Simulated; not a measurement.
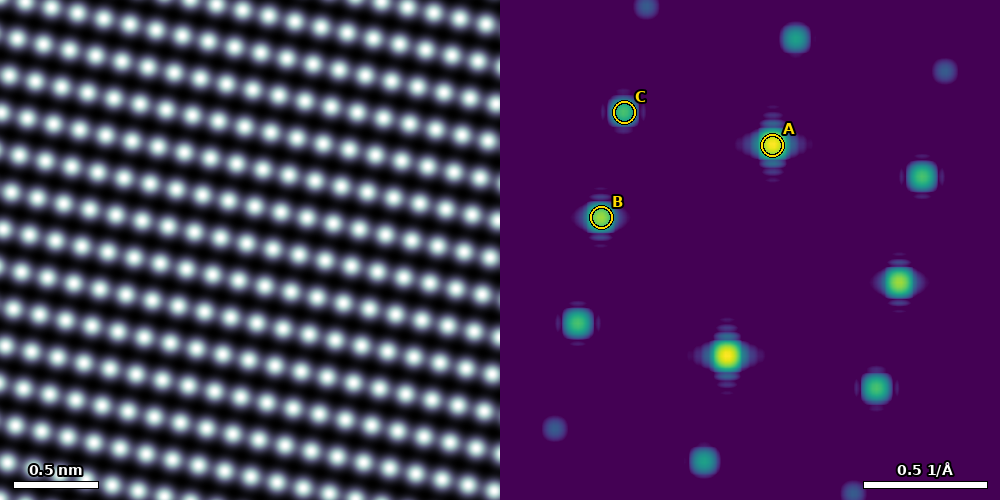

HAADF-like image of Al (Im-3m, No. 229) along [110]. Simulation: incoherent imaging, intensity Z^1.7 per atom, probe width 1.08 Å, thin sample. The probe carries 25 % of its weight in a tail 2.5 times as wide. Structure: coordinates from a relaxation with DFT PBEsol, scalar-relativistic, plane waves, PAW.

The right panel is the modulus of the image's Fourier transform on a logarithmic scale.

a = 3.212 Å, b = 3.212 Å, c = 3.212 Å, α = 90.00°, β = 90.00°, γ = 90.00°

### Index the marked spots and give their plane spacings (the zone axis points at the viewer; indices equivalent by symmetry, or all signs reversed, are as good).

A: (1 -1 0), d = 2.27 Å; B: (0 0 -2), d = 1.61 Å; C: (1 -1 -2), d = 1.31 Å. A and B enclose 90°, and every spot obeys the zone law hu + kv + lw = 0 for [110].

The PBEsol cell relaxation behind this needed 7.8 s on one thread (processor not recorded). The program was a development build.
